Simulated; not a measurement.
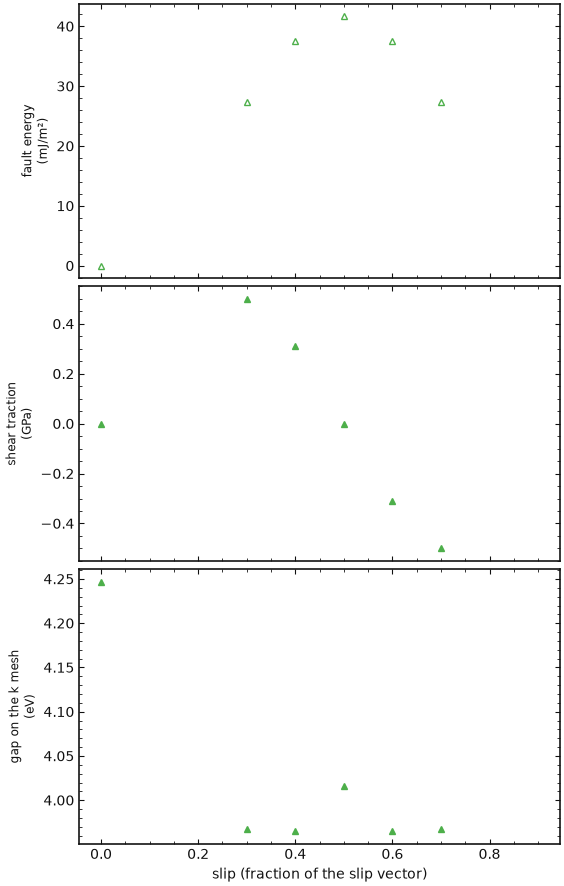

The plot gives the computed fault energy, shear traction and gap on the k mesh against slip for BN, space group P6_3/mmc (No. 194).

Structure:
```yaml
crystal:
  lattice:
    - [-2.50399, 0.00000, 0.00000]
    - [-1.25200, -2.16852, 0.00000]
    - [0.00000, 0.00000, 13.32240]
  atoms:
    - { symbol: B, position: [0.33333, 0.33333, 0.87500] }
    - { symbol: B, position: [0.33333, 0.33333, 0.37500] }
    - { symbol: B, position: [0.66667, 0.66667, 0.12500] }
    - { symbol: B, position: [0.66667, 0.66667, 0.62500] }
    - { symbol: N, position: [0.33333, 0.33333, 0.12500] }
    - { symbol: N, position: [0.33333, 0.33333, 0.62500] }
    - { symbol: N, position: [0.66667, 0.66667, 0.87500] }
    - { symbol: N, position: [0.66667, 0.66667, 0.37500] }
```

Computed with an electronic-structure code: rigid slide of a crystal across a plane by tilting cell vector c, one fault a cell, unrelaxed, by plane-wave density functional theory with PAW datasets, free energies less that of the undisturbed cell; scalar-relativistic. Level: PBE with D3(BJ), no spin polarisation.

- wave cutoff: 420 eV
- k mesh: 10×10×2
- occupations: Gaussian
- smearing width: 0.05 eV
- k shift: (0, 0, 0) (mesh steps)
- start: as given
- height of the cut: 0 (fraction of cell vector c)
- slip vector: (1, 0) (multiples of cell vectors a and b)

The points at slip 0.6, 0.7, 0.8 and 0.9 follow from computed ones by symmetry.

The points at slip 0.1, 0.2, 0.8 and 0.9 are left out of the plot. What values does the calculation give there?

| slip (fraction of the slip vector) | fault energy (mJ/m²) | shear traction (GPa) | gap on the k mesh (eV) |
| --- | --- | --- | --- |
| 0.1 | 3.7 | 0.31 | 4.132 |
| 0.2 | 14.2 | 0.50 | 4.027 |
| 0.8 | 14.2 | −0.50 | 4.027 |
| 0.9 | 3.7 | −0.31 | 4.132 |

Limits of the calculation: reference crystal is not relaxed.

Run times: 6 of the runs behind this (PBE+D3(BJ) single point; inputs of 8 atoms) took 1.1 to 2.9 s of wall time each (median 2.8 s), on 2 threads of Intel Xeon Platinum 8488C (Sapphire Rapids). Launch command: `dft run input.yaml --threads 2 --pin off --max-ram 5120MiB --backend cpu --events-out ev --progress --plain --runs-dir out`. The hosts were shared, so the times are rough. The program was a development build.
